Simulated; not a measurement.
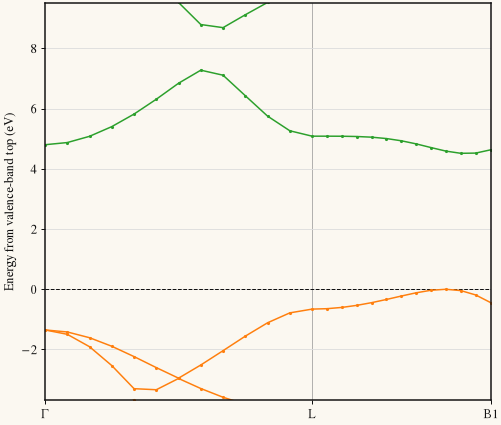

Band structure. Energies are counted from the top of the valence band.

The material is BN, space group R3m (No. 160), 2 atoms in the primitive cell; a = 2.502 Å, c = 10.119 Å (hexagonal axes).

LDA, all-electron LAPW, no spin polarisation, no spin-orbit coupling, 12×12×12 k mesh, Fermi-Dirac smearing of 0.05 eV.

Q: Is there a gap? Give its size, its kind and where the band edges lie.

A: An insulator. The gap along this path is 4.52 eV, from the valence-band top between L and B1 to the conduction-band bottom between L and B1; the smallest direct gap, between L and B1, is only slightly larger at 4.56 eV. Points of the k mesh off the path narrow it to 4.04 eV.

Q: How much do the top valence band and the lowest conduction band disperse along the path?

A: The top valence band spans 3.0 eV and the lowest conduction band 2.8 eV.

Q: What are the direct gaps at B1, L and Γ?

A: The direct gaps are 5.07 eV at B1, 5.74 eV at L and 6.15 eV at Γ.

LDA, GGA and most meta-GGA functionals understate gaps. The cell is at −4 GPa in this functional. The usual form of BN is layered hexagonal. In reduced coordinates of the cell that was run, L is (0.5, 0, 0) and B1 is (0.5, 0.197, −0.197).

Cost: a run of the LDA band structure behind this (2 atoms in its input) needed 38 s (wall time) on one thread of Arm Neoverse V1, with a peak memory of 0.4 GiB. The command was `dft run input.yaml --threads 1 --pin off --max-ram 3072MiB --backend cpu --events-out ev --progress --plain --runs-dir out`. The host was shared with other jobs. The program was a development build.
